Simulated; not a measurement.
System: Zn$_{2}$SeS, space group P-4m2 (No. 115), 4 atoms in the cell, relaxed with r2SCAN; a = 3.909 Å, c = 5.523 Å (tetragonal axes). Starting point: HSE06, built-in PAW set, no spin polarisation, no spin-orbit coupling, 4×4×2 k mesh, 420 eV cutoff, fixed occupations. Many-body step: G0W0 with empty bands 317, screening cutoff 140 eV and frequency treatment contour deformation.

In HSE06 the smallest gap over these k points is 2.77 eV, with direct gaps of 2.77 eV at Γ, 4.45 eV at R and 5.95 eV at M.

Question: What does G0W0 give?

Answer: Over the k points that were corrected, the smallest gap goes from 2.77 eV in HSE06 (direct at Γ) to 3.27 eV in G0W0 (direct at Γ), a change of +0.50 eV (+18 %). Counted from the valence top, the lowest empty level moves by +0.50 eV at Γ, +0.52 eV at R and +0.40 eV at M; over the 6 points that were corrected the shifts run from +0.40 to +0.54 eV: a spread of 0.14 eV on a mean of 0.48 eV, so one scissor shift describes this level only roughly. Only two empty levels a point were corrected, so a higher one could drop under them. The top filled level also moves against the valence top, by −0.09 eV at M. The quasiparticle weight (renormalisation factor) lies between 0.79 and 0.83 for the top filled and first empty levels.

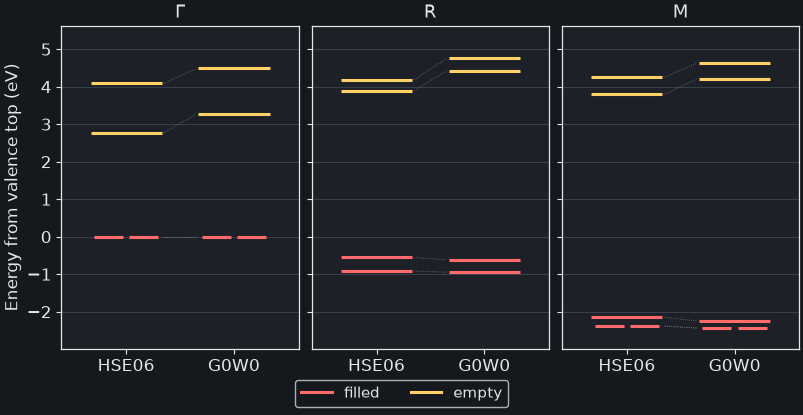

Levels at Γ, R and M in HSE06 and in G0W0, each set counted from its own valence top. Degenerate partners of corrected states are drawn at the same energy.

| k point | HSE06 direct gap (eV) | G0W0 direct gap (eV) |
| --- | --- | --- |
| Γ | 2.77 | 3.27 |
| R | 4.45 | 5.04 |
| M | 5.95 | 6.45 |

The k mesh is coarse (spacing up to 0.57 Å⁻¹), so the values aren't converged, least of all with exact exchange. The filled d shell of Zn makes GW gaps converge slowly, so they lie under their value at the basis limit. Spin-orbit coupling is left out, which matters for Se. The PAW data sets were made with another functional. The cell comes from a database of computed structures, and whether it is the stable form of this composition wasn't checked. Bands, cutoffs and mesh are finite, so these values aren't at the basis limit.

Timing: the run behind this (4 atoms in its input) took 5.2 min of wall time on 2 threads of Arm Neoverse V1, with a peak memory of 1.4 GiB. Command: `dft run input.yaml --threads 2 --pin off --max-ram 3686MiB --backend cpu --events-out ev --progress --plain --runs-dir out`. The host was shared, and the program was a development build.
